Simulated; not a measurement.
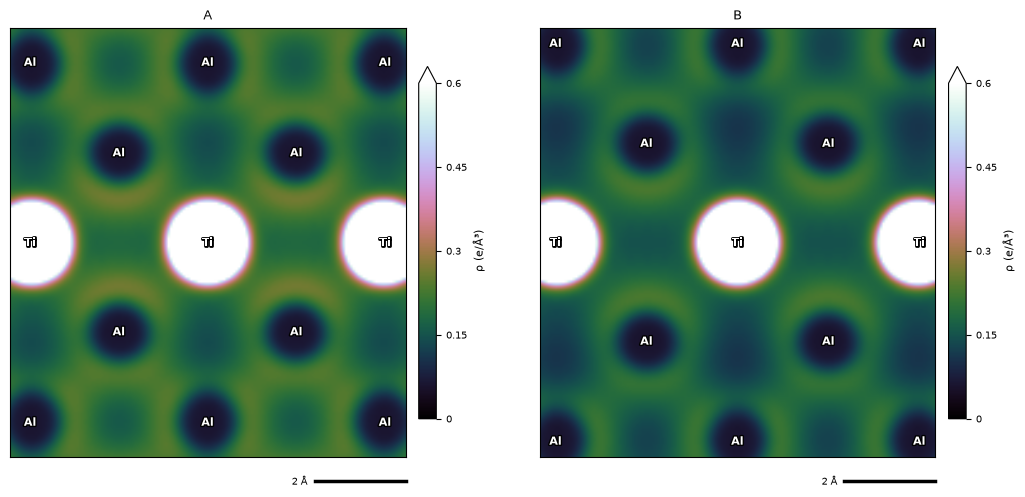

Ti3Al5. The valence electron density of two cells that differ in size and shape, on the (010) plane of each (indices in the axes of the calculation cell), at one length scale and on one colour scale; one has 15.0 and the other 17.4 Å³ an atom.

Space group P4/mmm; a cell that goes back to a database of computed crystals (as listed there, or changed since), not necessarily the ambient phase; computed without spin polarisation.

Computed with DFT r2SCAN, scalar-relativistic, plane waves, PAW.

In a PAW calculation such maps are meaningful between the atoms, not at the nuclei.

The larger cell:

```
Ti Al
1.0
     3.99574    0.00000    0.00000
     0.00000    3.99574    0.00000
     0.00000    0.00000    8.74118
Ti Al
3 5
Direct
  0.00000 0.00000 0.50000
  0.50000 0.50000 0.00000
  0.50000 0.50000 0.50000
  0.00000 0.50000 0.25133
  0.00000 0.50000 0.74867
  0.50000 0.00000 0.25133
  0.50000 0.00000 0.74867
  0.00000 0.00000 0.00000
```

The smaller cell: a = 3.898 Å, b = 3.898 Å, c = 7.909 Å, α = 90.00°, β = 90.00°, γ = 90.00°.

**Which panel shows the smaller cell, and what does the compression change?**

Panel A is the smaller cell, by 14 % in volume. From the larger cell to the smaller, one Ti–Al contact goes from 2.95 to 2.77 Å, and the density at its midpoint from 0.19 to 0.23 e/Å³; the pressure goes from −9 to 7 GPa.

Of two timed runs behind this (r2SCAN single point; inputs of 8 atoms), the shorter needed 12 s of wall time and the longer 14 s, on 2 threads of Intel Xeon 6975P-C (Granite Rapids). Launch command: `dft run input.yaml --threads 2 --pin off --max-ram 5120MiB --backend cpu --events-out ev --progress --plain --runs-dir out`. The hosts were shared, and the program was a development build.
